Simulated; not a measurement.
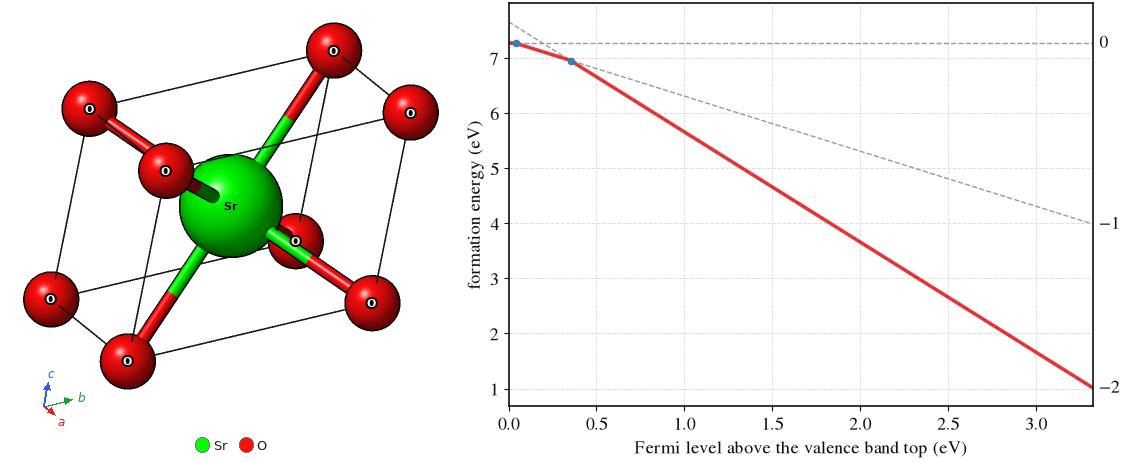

How it was computed, with an electronic-structure code: charge states of a point defect in a periodic supercell, each relaxed, energies over the elements' standard states with the Fermi level at the host's valence band top, point-charge and potential alignment terms added, no band filling term, levels over that top; plane waves with PAW datasets; energies extrapolated to zero smearing. Level: PBE, allowed.

- host atoms in supercell: 32
- wave cutoff: 420 eV
- k mesh: 2×2×2
- occupations: Gaussian
- smearing width: 0.01 eV
- k shift: (0.5, 0.5, 0.5) (mesh steps)
- start displacement: 0 Å
- defect kind: vacancy
- removed element: Sr
- defect place: (0.5, 0.5, 0.5) (fraction of the host cell vector)
- host gap: 3.326 eV
- static dielectric xx yy zz: (20.97, 20.97, 20.97)

Cell as given: a = 3.673 Å, b = 3.673 Å, c = 3.673 Å, α = 60.00°, β = 60.00°, γ = 60.00°; 2 atoms.

Figure. Formation energy of each charge state against the Fermi level for vacancy (removed Sr) in SrO. The thick line follows the lowest charge state; the axis spans the host's computed gap. The cell is drawn beside the plot.

The stable charge changes at 0.04 eV (0/−1) and 0.35 eV (−1/−2) above the valence band top. Of the charges run, the lowest is 0 at the valence band top, −2 at mid-gap and −2 at the conduction band bottom, 3.33 eV higher. With the Fermi level at mid-gap the formation energy is 4.3 eV against the elements' standard states.

Note: a crossing between the sampled k points may be missed; charged cell in a neutralising background; coarse k mesh; narrow smearing for a metal; potential alignment in doubt; small supercell; starting moments lost; symmetry that the supercell leaves at the site kept.

Wall time of the runs: PBE single point (32 atoms), 7.4 s on 4 threads of Arm Neoverse N1; PBE relaxation (3 runs, 31 atoms), 47 to 49 s each on 4 threads of Arm Neoverse V2. Launch command: `dft run input.yaml --threads 4 --pin off --max-ram 6144MiB --backend cpu --events-out ev --progress --plain --runs-dir out`. Each time covers all that its run computed. The machines were shared, so the times are rough. The program was a development build.
